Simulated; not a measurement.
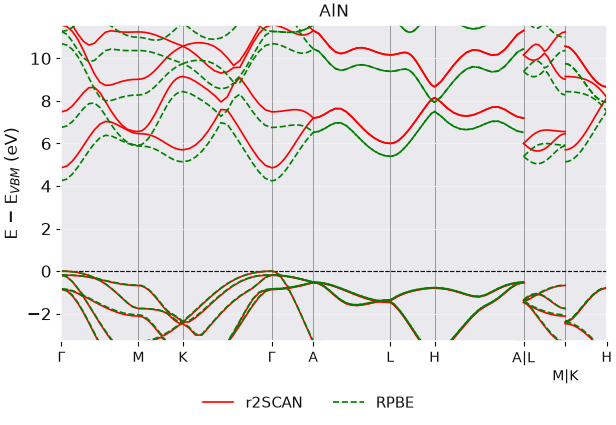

Band structures of wurtzite AlN, space group P6_3mc (No. 186), 4 atoms in the cell (a = 3.113 Å, c = 4.981 Å (hexagonal axes)), by two methods on the same cell. Each is counted from its own valence-band top.

Question: How do the methods compare?

Answer: r2SCAN gives a gap of 4.86 eV along the path and RPBE gives a gap of 4.25 eV along the path. Over the top 3 filled bands the two differ by 0.03 eV on average.

Settings. r2SCAN: built-in PAW, no spin polarisation, no spin-orbit coupling, 10×10×6 k mesh, 500 eV cutoff, Fermi-Dirac smearing of 0.05 eV. RPBE: built-in PAW, no spin polarisation, no spin-orbit coupling, 10×10×6 k mesh, 420 eV cutoff, Fermi-Dirac smearing of 0.05 eV.

The cell is at 7 GPa in RPBE and −1 GPa in r2SCAN. The PAW data sets were made with another functional. LDA, GGA and most meta-GGA functionals understate gaps.

Time and hardware: of two timed runs behind this (inputs of 4 atoms), the shorter needed 10 s of wall time and the longer 15 s, on 2 threads of Intel Xeon at 2.5 GHz (Skylake/Cascade Lake). The hosts were shared, so the times are rough. The program was a development build.
